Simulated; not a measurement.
System: ScPt.

```
Sc Pt
1.0
     3.27000    0.00000    0.00000
     0.00000    3.27000    0.00000
     0.00000    0.00000    3.27000
Sc Pt
1 1
Direct
  0.50000 0.50000 0.50000
  0.00000 0.00000 0.00000
```

Space group Pm-3m; computed pressure about 2 GPa in this cell; computed without spin polarisation.

The calculation used DFT r2SCAN, scalar-relativistic, plane waves, PAW.

Q: What will maps of the valence pseudo-density and electron localisation function show?

A: Sc–Pt (2.83 Å): ρ is about 0.27 e/Å³ halfway, with its minimum of 0.23 e/Å³ about 1.2 Å from Sc; the ELF is about 0.30 at the midpoint.

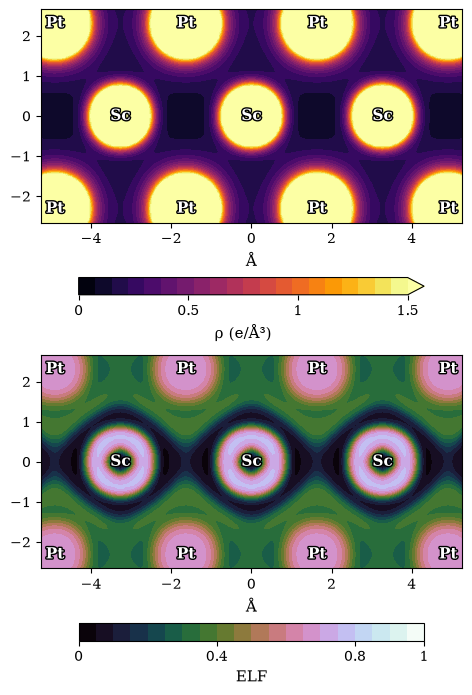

Computed valence pseudo-density and electron localisation function on the (101̄) plane of the conventional cell, in this order. 

The density is the valence pseudo-density of a PAW calculation; it isn't the true density close to the nuclei.

Timing: the r2SCAN single point behind this (2 atoms in its input) took 9.6 s (wall time) on one thread of Intel Xeon Platinum 8259CL (Skylake/Cascade Lake), with a peak memory of 0.49 GiB. The host was shared with other jobs. The program was a development build.
